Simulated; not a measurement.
Take the following structure.

```yaml
crystal:
  lattice:
    - [3.01094, 1.73837, -2.43993]
    - [0.00000, 3.47673, 2.43993]
    - [3.01094, -1.73837, 2.43993]
  atoms:
    - { symbol: O, position: [0.50000, 0.00000, 0.00000] }
    - { symbol: O, position: [0.00000, 0.00000, 0.50000] }
    - { symbol: O, position: [0.00000, 0.50000, 0.00000] }
    - { symbol: Co, position: [0.00000, 0.00000, 0.00000] }
    - { symbol: O, position: [0.50000, 0.50000, 0.50000] }
    - { symbol: Co, position: [0.50000, 0.00000, 0.50000] }
    - { symbol: Co, position: [0.50000, 0.50000, 0.00000] }
    - { symbol: Co, position: [0.00000, 0.50000, 0.50000] }
```

**Work out the structure from the coordinates.**

The structure is one of CoO. Strictly the space group is R-3m (No. 166, within 0.01 Å). It is a distorted form of a face-centred cubic structure, space group Fm-3m (No. 225) within 0.25 Å: rock salt (NaCl type). Cell content 4 Co, 4 O; Z = 4. The polyhedra are CoO6 octahedra; they share corners and edges. The O atoms are each bonded to six Co in an octahedral arrangement at 2.12 Å. Each Co has six O in an octahedral arrangement at 2.12 Å. The bonds build a three-dimensional framework.

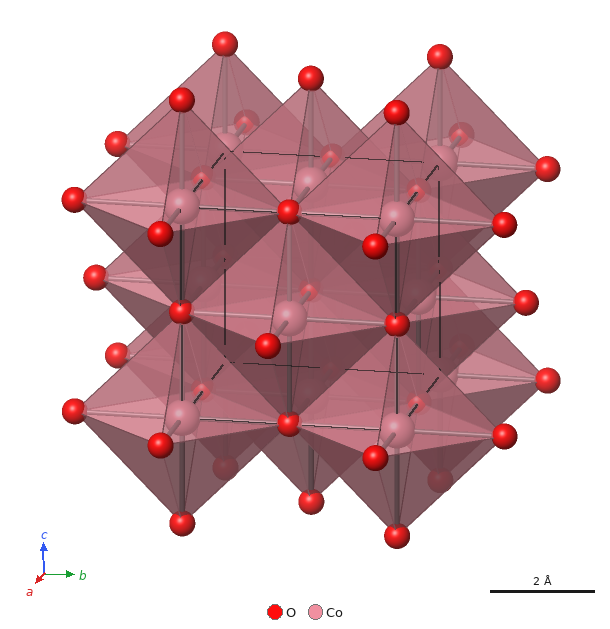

The structure above is drawn in polyhedral style and viewed slightly off an axis. Atoms at the boundary of the drawn cell (a repeat of the simulation cell) (the box) are drawn once for each face, edge or corner they touch. Some neighbours outside the box are added. Colours: cobalt pink, oxygen red.

The model was built from a structure listed in the Materials Project. Earlier steps of the study, as a rule a relaxation of our own, may have changed the cell and positions, so they can lie some per cent off the listed ones. The program was used for an electronic-structure calculation on it.

A run of the r2SCAN single point behind this (2 atoms in its input) took 75 s (wall time) on one thread of Intel Xeon Platinum 8259CL (Skylake/Cascade Lake), with a peak memory of 0.9 GiB. The command was `dft run input.yaml --threads 1 --pin off --max-ram 2560MiB --backend cpu --events-out ev --progress --plain --runs-dir out`. The host was shared, so the time is rough. The program was a development build.
